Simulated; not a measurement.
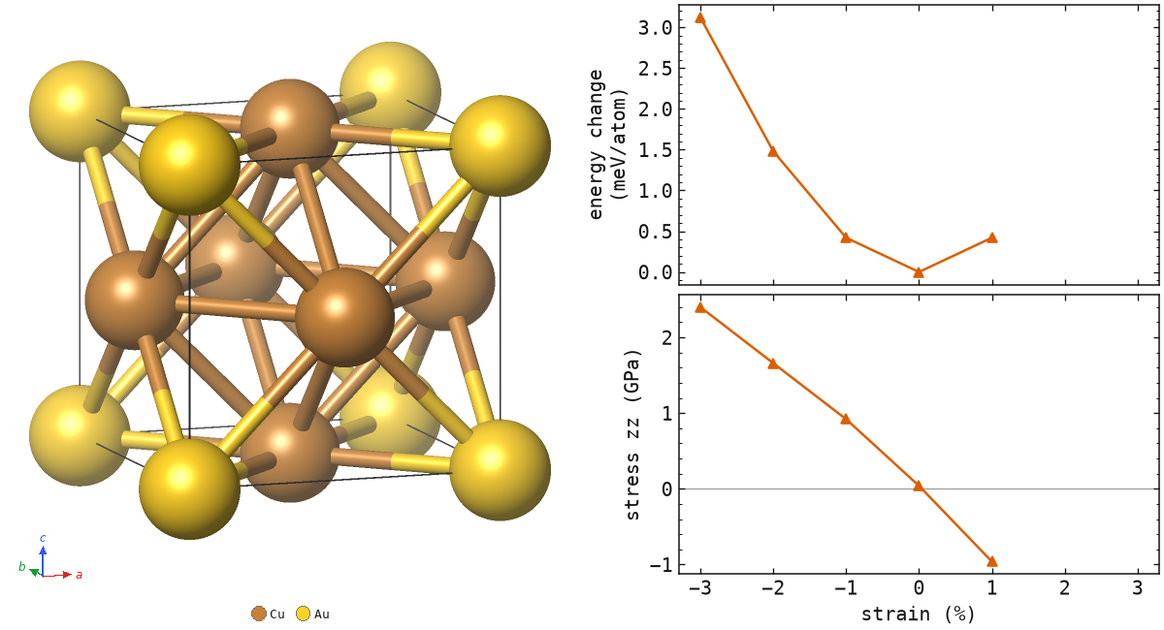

The plot gives the computed energy change and stress zz against strain for Cu₃Au, space group Pm-3m (No. 221). The cell is drawn beside the plot.

Cell as given: a = 3.713 Å, b = 3.713 Å, c = 3.713 Å, α = 90.00°, β = 90.00°, γ = 90.00°; 4 atoms.

How it was computed, with an electronic-structure code: energy, stress and cell of a relaxed crystal along a series of strains, atoms and what the cell freedom names relaxed within the symmetry; stress is positive in compression; plane waves with PAW datasets, Γ-centred k mesh; energies extrapolated to zero smearing. Level: PBEsol, no spin polarisation.

```json
{"setting": "wave cutoff", "value": "420 eV"}
{"setting": "k mesh", "value": "14×14×14"}
{"setting": "occupations", "value": "Gaussian"}
{"setting": "smearing width", "value": "0.1 eV"}
{"setting": "strain kind", "value": "uniaxial along c"}
{"setting": "cell freedom", "value": "lengths a and b free, angles held"}
```

The points at strain 2 % and 3 % are left out of the plot. What values does the calculation give there?

```csv
strain (%),energy change (meV/atom),stress zz (GPa)
2,1.62,-1.95
3,3.56,-2.95
```

Wall times with 4 atoms in the input: PBEsol single point, 17 s; PBEsol cell relaxation (6 runs), 2 to 2.6 min each. They ran on one thread of Intel Xeon Platinum 8488C (Sapphire Rapids). The times give a sense of scale, and aren't a controlled comparison. The hosts were shared, and the program was a development build.
